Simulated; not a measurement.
# AlP: geometry relaxation

System: AlP (4 atoms in the cell).
Method: DFT PBEsol, scalar-relativistic, plane waves, PAW, PAW set soft_1, no spin polarisation.

The structure derives from a Materials Project entry. Figures and captions count atoms from 1; the log counts them from 0 in places.

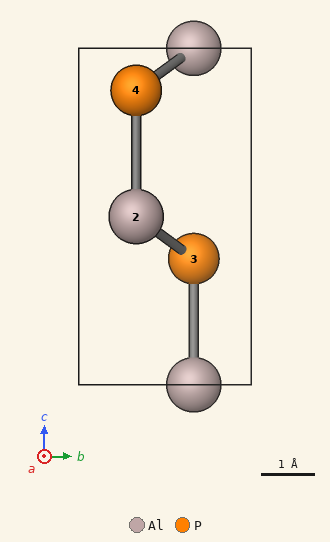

Fig. 1: The starting structure (ball-and-stick view of the cell of the calculation, along the a axis; atoms are numbered from 1 in the order of the input). Near neighbours in the crystal (not all of them lie inside the picture): Al has 4 P at 2.35 to 2.42 Å; P has 4 Al at 2.35 to 2.42 Å.

## Summary

| quantity | value |
| --- | --- |
| outcome | converged |
| space group (tolerance 0.01 Å) | P6₃mc (186) |
| electrons treated | 16 |
| free energy | −2531.4458 eV |
| Fermi energy | 6.018 eV |
| gap on the k-point mesh | 1.84 eV |
| pressure | −0.07 GPa |
| final volume | 81.87 Å³ |
| largest force (length of the vector) at the end | 0.003 eV/Å |
| final cell | a = 3.827 Å, b = 3.827 Å, c = 6.453 Å, α = 90.00°, β = 90.00°, γ = 120.00° |
| hardware | 1 thread of AMD EPYC (Zen 5), 64 GiB of memory available, shared host |
| wall time | 6.9 s |
| peak memory | 0.44 GiB |

## Notes

The program warns: the PAW datasets were made with another functional; the SCF threshold is looser than advised for the printed stress.

## Input file
```yaml
crystal:
  lattice:
    - [3.8274514599, 0.0, 0.0]
    - [-1.91372573, 3.314670196, 0.0]
    - [0.0, 0.0, 6.4530831613]
  atoms:
    - { symbol: Al, position: [0.3333333333, 0.6666666667, 7.94283e-05] }
    - { symbol: Al, position: [0.6666666667, 0.3333333333, 0.5000794283] }
    - { symbol: P, position: [0.3333333333, 0.6666666667, 0.3749205717] }
    - { symbol: P, position: [0.6666666667, 0.3333333333, 0.8749205717] }
basis:
  ecutwfc: 420
kpoints:
  mp_grid: { grid: [9, 9, 6] }
hamiltonian:
  xc: pbesol
  pseudopotentials: { kind: paw, paw: { folder: soft_1 } }
scf:
  occupations: { method: gaussian, width: 0.05 }
output:
  forces: true
  stress: true
  eigenvalues: true
  write_density: true
  write_potential: true
  elf: true
  volumetric_format: npy
relax:
  adjacent_minimum: "off"
  f_tol: 0.01
  max_steps: 30
```

Command:
```bash
dft run input.yaml --threads 1 --pin off --max-ram 2048MiB --backend cpu --events-out ev --progress --plain --runs-dir out
```

## What the program printed
```
Warning: [file] the record states the generating functional pbe (its physics header spells it `PBE`), which answers neither for hamiltonian.xc's functional nor for the pbesol family's — results may be inconsistent (PPs are generated against a specific XC)
Warning: [file] the record states the generating functional pbe (its physics header spells it `PBE`), which answers neither for hamiltonian.xc's functional nor for the pbesol family's — results may be inconsistent (PPs are generated against a specific XC)
Warning: output.stress: scf.convergence.dr2_threshold = 1e-7 eV (the SCF's general default) is looser than the 4e-10 eV advised for a printed stress (1e-10 eV for each atom of the cell: 4). What an SCF threshold leaves in a stress goes as its square root, and in the free energy as the threshold itself, and one threshold admits the most on a small cell: of the crystals measured, under no hybrid functional and no lock of the moments, on runs that ended without the residual-converged pass, on stresses that held no estimate of that error, the worst erred by over 100 MPa in a component at 1e-7 eV an atom and by under 5 at 1e-10. Every solve of this run answers to scf.convergence.dr2_threshold, and the tensor of one is reported: a single SCF on the reported geometry and on this run's grids (its basis.xc_grid and basis.ecutrho_ratio typed), with scf.convergence.dr2_threshold at 4e-10 eV or tighter, prints it and tightens no other solve. Else set scf.convergence.dr2_threshold to 4e-10 eV or tighter. The threshold is an SCF's pass mark: one that does not reach it within its budget of iterations ends unconverged, or closes short of it on a stop that the run arms, and scf.convergence.dr2_threshold's page says what that costs each kind of run
Engine: dft, x86_64-unknown-linux-gnu
Pseudopotentials: kind: paw
Pseudopotential: Al, paw, valence charge 3, recommended cutoff 420 eV (normal), [file]
Pseudopotential: P, paw, valence charge 5, recommended cutoff 420 eV (normal), [file]
Functional definition: PBEsol
  exchange = pbesol_x
  correlation = pbesol_c
Crystal: 4 atoms, lattice volume = 81.869 Å³
Basis set: ecut = 420 eV, 1629 PW (Γ), exchange–correlation on 54×54×90 points (8 copies of the dense FFT grid, shifted against one another)
Bands: 12, of which v1, the nominal top of the filled ones, is band 8 counted from 1 (7 counted from 0)
Symmetry: 12 space group operations
Space group: P63mc (ITA 186), of the structure as read, at distance tolerance 4.3e-5 Å
k-points: 48 of 486 (time reversal used)
Non-local potential: Al, projectors of the file, l = 0: 2, l = 1: 2, l = 2: 1
Non-local potential: P, projectors of the file, l = 0: 2, l = 1: 2, l = 2: 1
PAW form: soft (Blöchl's): semilocal exchange-correlation on the pseudo side does not see the compensation charge
PAW frozen core: Al, regenerated for the run's functional, and the local potential with it (the file was generated under x = pbe(κ = 0.804, μ = 0.2195149727645171), c = pbe(β = 0.06672455060314922))
PAW frozen core: P, regenerated for the run's functional, and the local potential with it (the file was generated under x = pbe(κ = 0.804, μ = 0.2195149727645171), c = pbe(β = 0.06672455060314922))
PAW one-centre angular grid: Al, 110 points (default); XC on 64 Gauss nodes
PAW one-centre angular grid: P, 110 points (default); XC on 64 Gauss nodes
Initial density: superposition of atomic densities (chi_scale 0.1, normalization cell, long waves kept (reshape's long-wave potential 0.00 eV rms))
Initial wavefunctions: pseudopotential atomic-orbital guess
Functional: x = pbesol(κ = 0.804, μ = 0.12345679012345678), c = pbesol(β = 0.046)
SCF iter   1: F=—  HF=-2532.065921 eV  |F-HF|=—  |Δ(HF+E_count)|=         —  Δρ=4.36e-2  dr2=1.98e0  ethr=3.10e-3  ⟨swp⟩=7.0  Hψ=4563  notcnv=0
preconditioner: auto → none  [insulator: Δε(μ)=2.484 eV  Ē_g=8.694 eV  σ=0.050 eV  W_gap=1.00  n_scr=10 (ndim 8)  ℏωp=16.4 eV  f_vac=0.000  D(μ)=0.00/eV (n_scr^D=0)  ε∞_Penn≈4.6]
SCF iter   2: F=—  HF=-2531.491258 eV  |F-HF|=—  |Δ(HF+E_count)|=   5.75e-1  Δρ=1.79e-2  dr2=1.81e-1  ethr=3.10e-3  ⟨swp⟩=3.0  Hψ=1709  notcnv=0
SCF iter   3: F=—  HF=-2531.445137 eV  |F-HF|=—  |Δ(HF+E_count)|=   4.61e-2  Δρ=5.84e-3  dr2=2.24e-2  ethr=1.13e-3  ⟨swp⟩=1.6  Hψ=630  notcnv=0
SCF iter   4: F=—  HF=-2531.439640 eV  |F-HF|=—  |Δ(HF+E_count)|=   5.50e-3  Δρ=4.35e-4  dr2=1.34e-4  ethr=1.40e-4  ⟨swp⟩=2.7  Hψ=960  notcnv=0
SCF iter   5: F=—  HF=-2531.439656 eV  |F-HF|=—  |Δ(HF+E_count)|=   1.59e-5  Δρ=7.98e-5  dr2=4.10e-6  ethr=8.40e-7  ⟨swp⟩=2.3  Hψ=964  notcnv=0
SCF iter   6: F=-2531.439656 eV  HF=-2531.439656 eV  |F-HF|=4.00e-8  |Δ(HF+E_count)|=   1.90e-7  Δρ=2.21e-5  dr2=2.28e-7  ethr=1.56e-8  ⟨swp⟩=13.7  Hψ=5536  notcnv=0
SCF 1 converged in 6 iterations: F = -2531.439656 eV  dr2 = 2.28e-7
  Residual-converged pass: ⟨swp⟩=1.0  Hψ=769  notcnv=0  max |occ|·‖R‖ = 7.1e-9 eV (tolerance 1.0e-8 eV)  dr2=2.28e-7  dr2_onsite=1.21e-8  max |Δocc| = 1.3e-167
  greatest PAW one-centre occupation: 0.771 electrons in one spin orbital (limit 2), on the P atom at site 3 (counted from 0), in its partial waves of l = 0
relax step   1: F+E_penalty+E_count = -2531.43965583 eV  Δ(F+E_penalty+E_count) = +0.000e0 eV  max|allowed force component| = 2.344e-1 eV/Å  Δτ_max = 0.0000 Å  (6 SCF iters, dr2 threshold 2.50e-6 eV, accepted)
Initial density: handed on by an earlier stage of this run
Initial wavefunctions: those handed on with the density
iter 1 solved again at ethr=1.81e-6 eV; its pass at ethr=3.10e-3 eV (dr2=2.90e-4 eV) is discarded
SCF iter   1: F=—  HF=-2531.444897 eV  |F-HF|=—  |Δ(HF+E_count)|=         —  Δρ=6.10e-4  dr2=3.30e-4  ethr=1.81e-6  ⟨swp⟩=2.5  Hψ=3067  notcnv=0
preconditioner: auto → none  [insulator: Δε(μ)=1.867 eV  Ē_g=8.389 eV  σ=0.050 eV  W_gap=1.00  n_scr=10 (ndim 8)  ℏωp=16.4 eV  f_vac=0.000  D(μ)=0.00/eV (n_scr^D=0)  ε∞_Penn≈4.8]
SCF iter   2: F=—  HF=-2531.444817 eV  |F-HF|=—  |Δ(HF+E_count)|=   8.00e-5  Δρ=2.51e-4  dr2=3.51e-5  ethr=1.81e-6  ⟨swp⟩=2.4  Hψ=931  notcnv=0
SCF iter   3: F=-2531.444815 eV  HF=-2531.444815 eV  |F-HF|=5.63e-8  |Δ(HF+E_count)|=   1.96e-6  Δρ=6.27e-5  dr2=2.22e-6  ethr=2.15e-8  ⟨swp⟩=11.5  Hψ=5287  notcnv=0
SCF 2 converged in 3 iterations: F = -2531.444815 eV  dr2 = 2.22e-6
relax step   2: F+E_penalty+E_count = -2531.44481455 eV  Δ(F+E_penalty+E_count) = -5.159e-3 eV  max|allowed force component| = 9.492e-2 eV/Å  Δτ_max = 0.0078 Å  (3 SCF iters, dr2 threshold 3.43e-6 eV, accepted)
SCF iter   1: F=—  HF=-2531.445827 eV  |F-HF|=—  |Δ(HF+E_count)|=         —  Δρ=4.67e-4  dr2=1.84e-4  ethr=9.26e-6  ⟨swp⟩=2.9  Hψ=1998  notcnv=0
preconditioner: auto → none  [insulator: Δε(μ)=1.843 eV  Ē_g=8.388 eV  σ=0.050 eV  W_gap=1.00  n_scr=10 (ndim 8)  ℏωp=16.4 eV  f_vac=0.000  D(μ)=0.00/eV (n_scr^D=0)  ε∞_Penn≈4.8]
SCF iter   2: F=—  HF=-2531.445780 eV  |F-HF|=—  |Δ(HF+E_count)|=   4.73e-5  Δρ=2.01e-4  dr2=2.26e-5  ethr=1.15e-6  ⟨swp⟩=2.1  Hψ=1141  notcnv=0
SCF iter   3: F=—  HF=-2531.445779 eV  |F-HF|=—  |Δ(HF+E_count)|=   6.86e-7  Δρ=4.22e-5  dr2=9.83e-7  ethr=1.41e-7  ⟨swp⟩=1.5  Hψ=678  notcnv=0
SCF iter   4: F=-2531.445780 eV  HF=-2531.445780 eV  |F-HF|=9.15e-9  |Δ(HF+E_count)|=   1.16e-7  Δρ=3.81e-6  dr2=1.50e-8  ethr=3.52e-9  ⟨swp⟩=12.0  Hψ=4957  notcnv=0
SCF 3 converged in 4 iterations: F = -2531.445780 eV  dr2 = 1.50e-8
relax step   3: F+E_penalty+E_count = -2531.44577956 eV  Δ(F+E_penalty+E_count) = -9.650e-4 eV  max|allowed force component| = 3.151e-3 eV/Å  Δτ_max = 0.0052 Å  (4 SCF iters, dr2 threshold 5.63e-7 eV, accepted)
iter 1 solved again at ethr=1.02e-10 eV; its pass at ethr=3.10e-3 eV (dr2=1.64e-8 eV) is discarded
SCF iter   1: F=—  HF=-2531.445781 eV  |F-HF|=—  |Δ(HF+E_count)|=         —  Δρ=3.99e-6  dr2=1.65e-8  ethr=1.02e-10  ⟨swp⟩=1.0  Hψ=2306  notcnv=0
preconditioner: auto → none  [insulator: Δε(μ)=1.844 eV  Ē_g=8.388 eV  σ=0.050 eV  W_gap=1.00  n_scr=10 (ndim 8)  ℏωp=16.4 eV  f_vac=0.000  D(μ)=0.00/eV (n_scr^D=0)  ε∞_Penn≈4.8]
SCF iter   2: F=-2531.445780 eV  HF=-2531.445780 eV  |F-HF|=1.84e-10  |Δ(HF+E_count)|=   1.63e-6  Δρ=1.27e-6  dr2=6.57e-10  ethr=1.02e-10  ⟨swp⟩=8.6  Hψ=3426  notcnv=0
SCF 4 converged in 2 iterations: F = -2531.445780 eV  dr2 = 6.57e-10
relax step   4: F+E_penalty+E_count = -2531.44577957 eV  Δ(F+E_penalty+E_count) = -5.378e-9 eV  max|allowed force component| = 3.135e-3 eV/Å  Δτ_max = 0.0000 Å  (2 SCF iters, accepted)
```

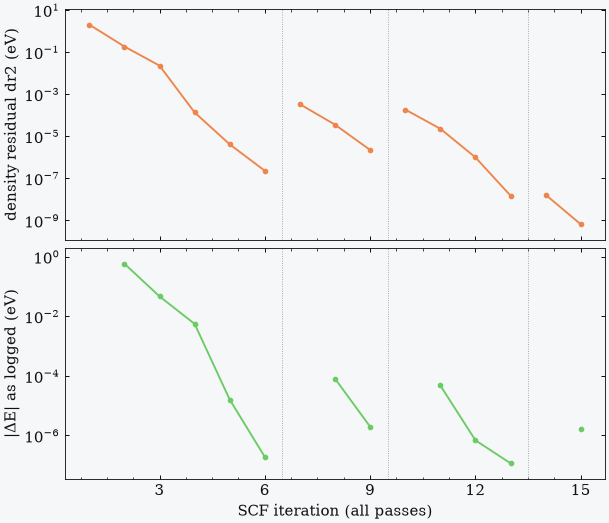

Fig. 2: Convergence of the self-consistent field: density residual dr2 and size of the energy change against the SCF iteration. The dotted lines part the SCF passes of the relaxation: geometry steps, rejected trials and re-solves on a re-selected basis. The passes take 6, 3, 4 and 2 iterations.

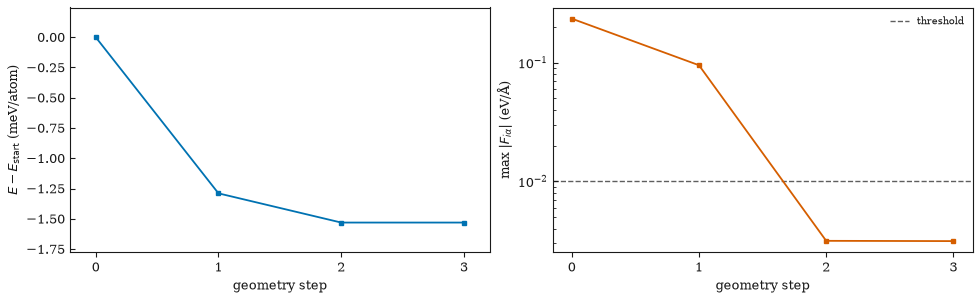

Fig. 3: Progress of the relaxation, step by step (the first geometry is step 0 here and step 1 in the log). The largest moves, 0.013 Å, are those of Al1, Al2, P3 and P4. Largest moves by element: P 0.013 Å, Al 0.013 Å. The cell doesn't change. Among the contacts that change: Al1–P3 2.419 → 2.393 Å, Al1–P4 2.353 → 2.362 Å. The space group stays P6_3mc (No. 186). Over 3 geometry steps the energy falls by 1.5 meV per atom. The largest force component goes from 0.23 to 0.0031 eV/Å. (Atoms are counted from 1 in the order of the input.)

```
SCF converged after 2 iterations
Free energy (F): -2531.445780 eV
Harris-Foulkes:  -2531.445780 eV  (|F-HF|=1.84e-10)
Internal energy: -2531.445780 eV  (E = F + TS)
E sigma→0 (E₀):  -2531.445780 eV
Fermi energy:    6.018039 eV
--- Per-component energies (eV) ---
  E_band       = 7.661029
  E_kinetic    = 183.432888
  E_local      = -158.001518  (includes V_loc(G=0)·N_el)
  E_nonlocal   = 85.535172
  E_hartree    = 50.076362
  E_xc         = -219.319778
  E_vxc        = -181.037652  (∫ρ·V_xc dr)
  E_paw        = -2000.128643  (= ΣΔE_a)
  E_vpaw       = -22.420485  (= ΣTr[D̂ρ^β])
  E_aug_tail   = -0.000005  (compensation charges beyond the density's cutoff)
  E_ewald      = -473.170726
  E_core_change = 0.130470  (= ΣΔE_core)
  E_smearing   = -0.000000  (= −TS)
  E_closure    = -0.000000  (closes the sum)
  Σ components = -2531.445780   (vs F -2531.445780, Δ=0.00e0)
--- Forces (eV/Å), atoms counted from 1 ---
  atom   1  Al     0.00000000    -0.00000000    -0.00313777
  atom   2  Al     0.00000000     0.00000000    -0.00313777
  atom   3  P      0.00000000     0.00000000     0.00313297
  atom   4  P     -0.00000000     0.00000000     0.00313297
  max |Σ_I F_I| component: 9.60e-6 eV/Å
--- Stress (GPa, compression-positive) ---
        1.042953       0.000000      -0.000000
        0.000000       1.042953       0.000000
       -0.000000       0.000000      -2.296249
  P = ⅓ Tr σ = -0.0701 GPa (-0.701 kbar)
--- Band table (eV; the first three rows and the last of 48) ---
  k-point 0: bands = ["-6.5712", "-4.9815", "-0.7054", "4.2388", "4.2388", "4.7540", "5.0970", "5.0970", "7.6235", "8.0288", "9.3353", "9.3353"]
  k-point 1: bands = ["-6.4975", "-5.1500", "-0.3872", "4.0973", "4.2872", "4.2872", "5.0279", "5.0279", "7.7120", "8.6671", "9.3802", "9.3802"]
  k-point 2: bands = ["-6.2820", "-5.5325", "0.4389", "2.8507", "4.4247", "4.4247", "4.8495", "4.8495", "7.9707", "8.8429", "9.5385", "9.5385"]
  k-point 47: bands = ["-4.3294", "-4.3294", "-0.2123", "-0.2123", "1.5274", "1.5274", "3.6764", "3.6764", "7.9163", "7.9163", "9.4546", "9.4546"]
--- Relaxed structure (4 steps of the walk, 4 accepted, 0 SCFs on fresh bases) ---
  F+E_penalty+E_count = -2531.44577957 eV   max|allowed force component| = 3.135e-3 eV/Å
  atoms:
    - { symbol: Al, position: [0.3333333333333333, 0.6666666666666666, 0.0020992456846924187] }
    - { symbol: Al, position: [0.6666666666666667, 0.3333333333333333, 0.5020992456846923] }
    - { symbol: P, position: [0.3333333333333333, 0.6666666666666666, 0.37290075431530756] }
    - { symbol: P, position: [0.6666666666666667, 0.3333333333333333, 0.8729007543153077] }
```

## Trajectory as extended XYZ (Å, eV, eV/Å), 4 frames, from step=1 to step=4
```
4
Lattice="3.8275 0.0000 0.0000 -1.9137 3.3147 0.0000 0.0000 0.0000 6.4531" Properties=species:S:1:pos:R:3:forces:R:3 step=1 energy=-2531.43966
Al    0.0000    2.2098    0.0005    0.0000   0.0000   0.2344
Al    1.9137    1.1049    3.2271    0.0000   0.0000   0.2344
P     0.0000    2.2098    2.4194    0.0000   0.0000  -0.2343
P     1.9137    1.1049    5.6459    0.0000   0.0000  -0.2343
4
Lattice="3.8275 0.0000 0.0000 -1.9137 3.3147 0.0000 0.0000 0.0000 6.4531" Properties=species:S:1:pos:R:3:forces:R:3 step=2 energy=-2531.44481
Al    0.0000    2.2098    0.0083    0.0000   0.0000   0.0947
Al    1.9137    1.1049    3.2349    0.0000   0.0000   0.0947
P     0.0000    2.2098    2.4116    0.0000   0.0000  -0.0951
P     1.9137    1.1049    5.6381    0.0000   0.0000  -0.0951
4
Lattice="3.8275 0.0000 0.0000 -1.9137 3.3147 0.0000 0.0000 0.0000 6.4531" Properties=species:S:1:pos:R:3:forces:R:3 step=3 energy=-2531.44578
Al    0.0000    2.2098    0.0135    0.0000   0.0000  -0.0031
Al    1.9137    1.1049    3.2401    0.0000   0.0000  -0.0031
P     0.0000    2.2098    2.4064    0.0000   0.0000   0.0032
P     1.9137    1.1049    5.6329    0.0000   0.0000   0.0032
4
Lattice="3.8275 0.0000 0.0000 -1.9137 3.3147 0.0000 0.0000 0.0000 6.4531" Properties=species:S:1:pos:R:3:forces:R:3 step=4 energy=-2531.44578
Al    0.0000    2.2098    0.0135    0.0000   0.0000  -0.0031
Al    1.9137    1.1049    3.2401    0.0000   0.0000  -0.0031
P     0.0000    2.2098    2.4064    0.0000   0.0000   0.0031
P     1.9137    1.1049    5.6329    0.0000   0.0000   0.0031
```

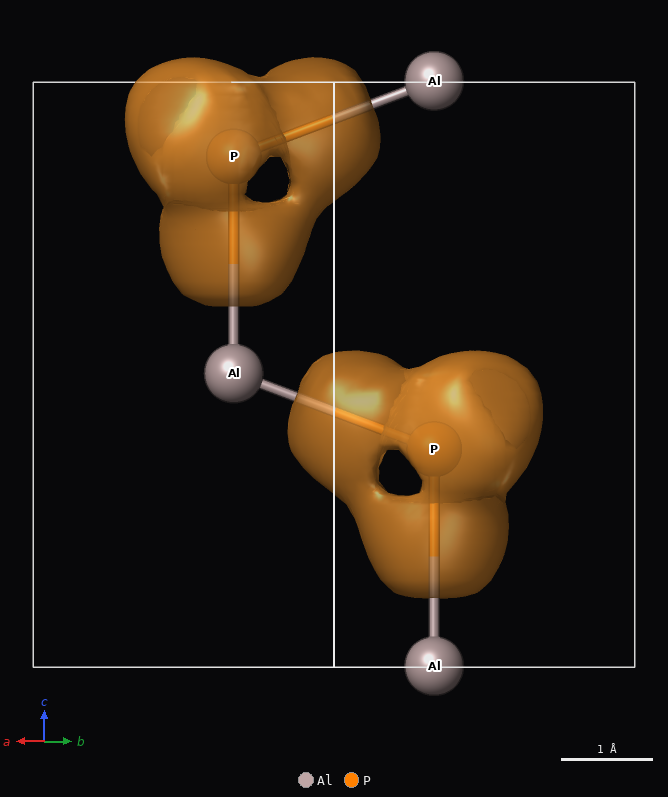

Fig. 4: Isosurface of the electron localisation function at 0.75 (orange), seen along [110]. Only the valence region is drawn (cores and ρ < 0.01 e/Å³ removed). Sticks mark near contacts. The outline is the cell set on symmetry axes. Profiles from the grid: Al–P (2.36 Å): the ELF peaks at about 0.95 between the atoms, which marks a shared electron pair. Core electrons are frozen (PAW), so the fields are smoothed inside the atomic spheres.

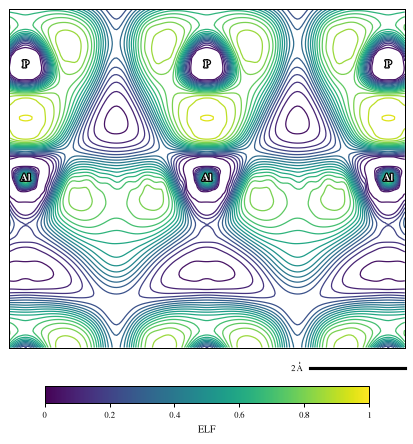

Fig. 5: ELF on the (100) plane of the conventional cell. Atoms in the plane: Al and P.
